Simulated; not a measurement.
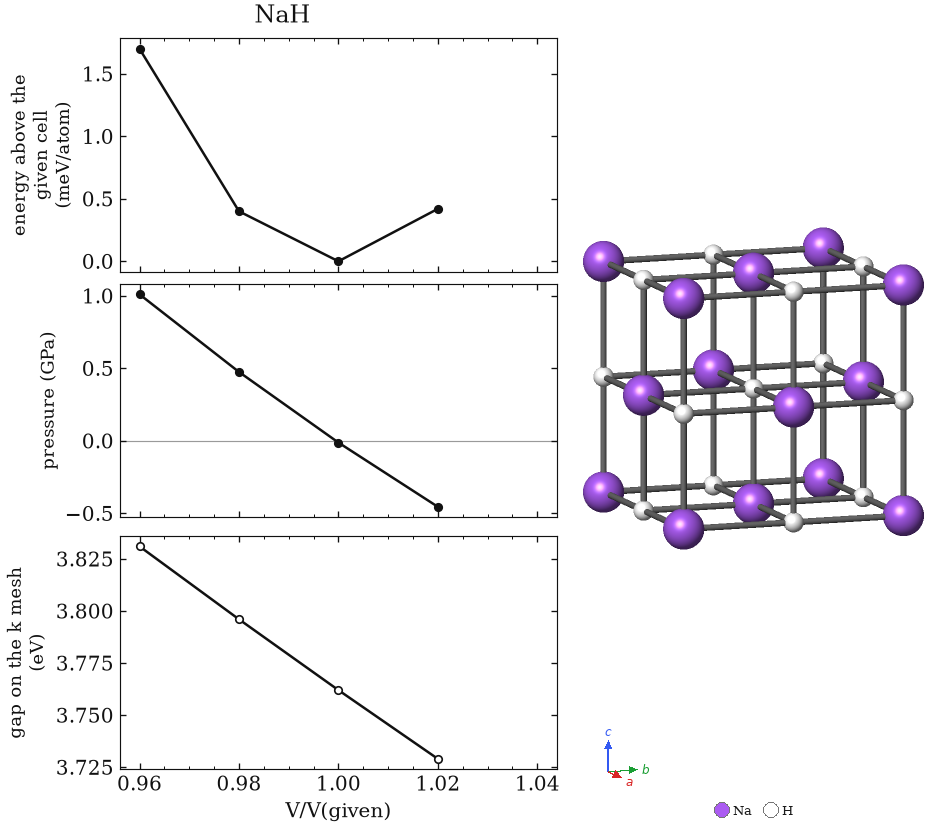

The picture above shows the energy above the given cell, pressure and gap on the k mesh against V/V(given) for NaH, space group Fm-3m (No. 225). The conventional cell is drawn beside the plot.

Structure:
```yaml
crystal:
  lattice:
    - [0.00000, 2.41637, 2.41637]
    - [2.41637, 0.00000, 2.41637]
    - [2.41637, 2.41637, 0.00000]
  atoms:
    - { symbol: Na, position: [0.00000, 0.00000, 0.00000] }
    - { symbol: H, position: [0.50000, 0.50000, 0.50000] }
```

Method: plane-wave density functional theory, PAW datasets, Gaussian smearing 0.05 eV: equation of state, the given cell scaled in volume with shape and atoms relaxed at each volume (as far as symmetry leaves them free); third-order Birch-Murnaghan fit. Level: PBE, no spin polarisation.

PAW set soft_2; wave cutoff 420 eV; k mesh 12×12×12.

V(given) is 14.11 Å³/atom.

The point at V/V(given) 1.04 is left out of the plot. What does the calculation give there?

```csv
V/V(given),energy above the given cell (meV/atom),pressure (GPa),gap on the k mesh (eV)
1.04,1.58,-0.858,3.697
```

Run times: 5 of the runs behind this (PBE single point; inputs of 2 atoms) took 0.65 to 6.2 s of wall time each (median 0.67 s), on 2 threads of Arm Neoverse V1. Launch command: `dft run input.yaml --threads 2 --pin off --max-ram 2662MiB --backend cpu --events-out ev --progress --plain --runs-dir out`. The hosts were shared, and the program was a development build.
